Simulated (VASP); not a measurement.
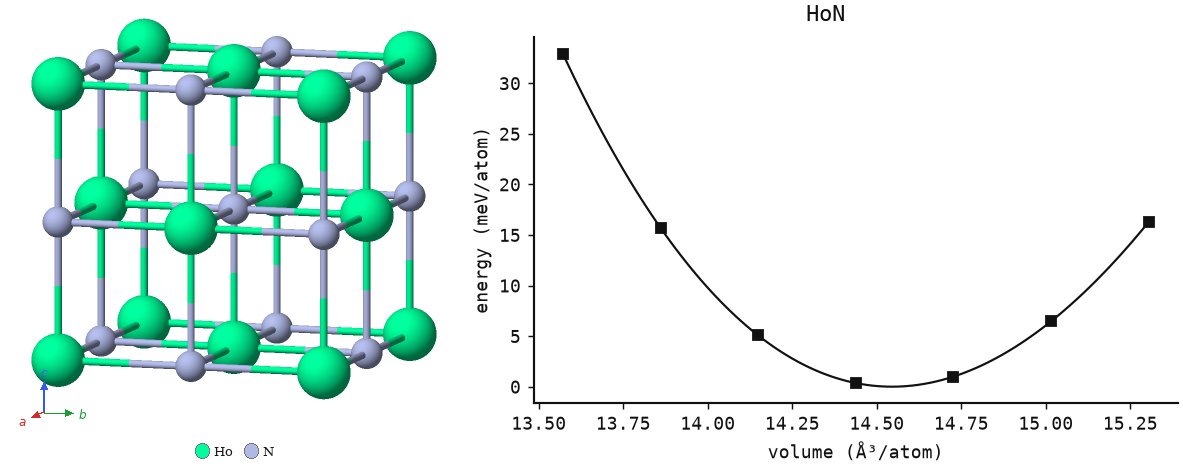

The figure shows the energy against volume for HoN, space group Fm-3m (No. 225). The conventional cell is drawn beside the plot.

Starting cell:
```cif
data_structure
_symmetry_space_group_name_H-M 'P 1'
_symmetry_Int_Tables_number 1
_cell_length_a 3.4436
_cell_length_b 3.4436
_cell_length_c 3.4436
_cell_angle_alpha 60.000
_cell_angle_beta 60.000
_cell_angle_gamma 60.000
_cell_volume 28.88
loop_
_atom_site_label
_atom_site_type_symbol
_atom_site_fract_x
_atom_site_fract_y
_atom_site_fract_z
_atom_site_occupancy
Ho1 Ho 0.00000 0.00000 0.00000 1
N1 N 0.50000 0.50000 0.50000 1
```

Method: plane-wave DFT, collinear spins; energies at scaled volumes of the given cell, shape and fractions fixed, counted from the fit's minimum, third-order Birch-Murnaghan fit (VASP 6.6.1). Level: PBE, collinear spin.

```json
{"setting": "k mesh", "value": "9×9×9"}
{"setting": "occupations", "value": "Fermi–Dirac"}
{"setting": "smearing width", "value": "0.05 eV"}
{"setting": "potentials", "value": "VASP PAW PBE potentials, recommended"}
{"setting": "wave cutoff", "value": "520 eV"}
```

This calculation gives: equilibrium volume 14.54 Å³/atom and bulk modulus 144 GPa.

Now Ho is replaced by Er on all its sites, which gives ErN in the same structure. What happens?

The equilibrium volume falls from 14.54 to 14.29 Å³/atom (−1.7 %) and the bulk modulus hardly changes (144 and 146 GPa).

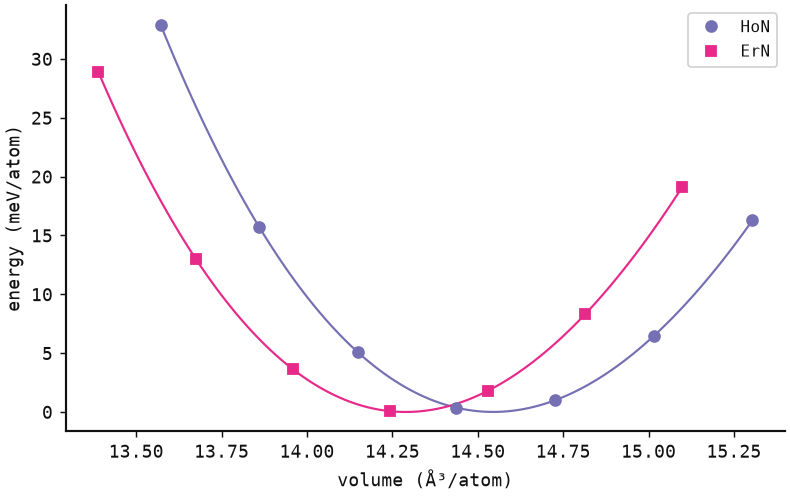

The two results together.

For both, limits of the calculation: may lie on a higher state.

V0 and the bulk modulus come from third-order Birch–Murnaghan fits.

Wall time of the runs with 2 atoms in the input: PBE single point (2 runs), 3.2 to 3.9 min each; PBE equation of state (14 runs), 3 to 30 min each. They ran on one MPI rank of Intel Xeon Platinum 8488C (Sapphire Rapids). Launch command: `mpirun -np 1 vasp_std > vasp.out`. Each time covers all that its run computed. The hosts were shared with other jobs, which can slow a run.
